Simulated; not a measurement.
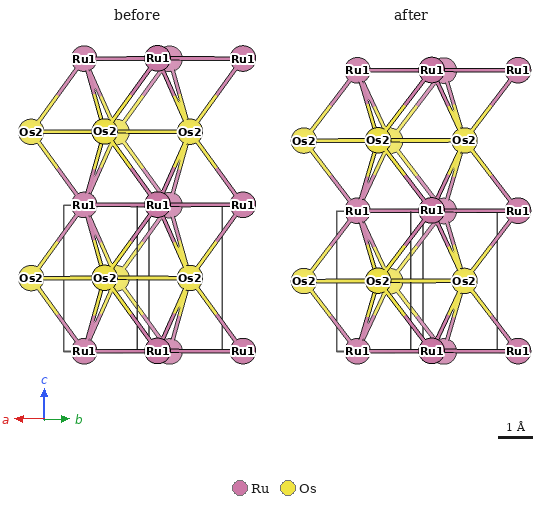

Left: crystalline OsRu (set up in P-6m2). Right: the same structure after one change, at the same scale. Style: ball-and-stick. Shown: the cell of the calculation, repeated 2 × 2 × 2 with one cell outlined, from a free direction.

These are results of DFT PBE, scalar-relativistic, plane waves, PAW, not measurements. (plane-wave cutoff 420 eV; k-point mesh 18 × 18 × 10; occupations gaussian; smearing width 0.1 eV; no spin polarisation)

**What was changed?**

Uniaxial strain along c, −4.0 %, is applied. The a and b axes and the atoms are relaxed.

**And its effect?**

Energy change: +44.5 meV per atom. The pressure goes from 0.0 to 8.7 GPa. The principal stresses (compression positive) are 26.0 GPa along c and none across it. Both are metals. The volume changes by −1.8 %, with a = b 2.735 → 2.766 Å (+1.1 %), c 4.328 → 4.155 Å (−4.0 %). No atom moves by more than 0.005 Å relative to the cell. Some distances before and after: Os–Ru 2.679 → 2.620 Å, Ru–Ru 2.735 → 2.766 Å, Os–Os 2.735 → 2.766 Å. The space group stays P-6m2 (No. 187).

Wall times with 2 atoms in the input, where recorded: PBE single point, 7.4 s; PBE cell relaxation, 3.5 min. They ran on one thread (processor not recorded). The times give a sense of scale, and aren't a controlled comparison. The program was a development build.
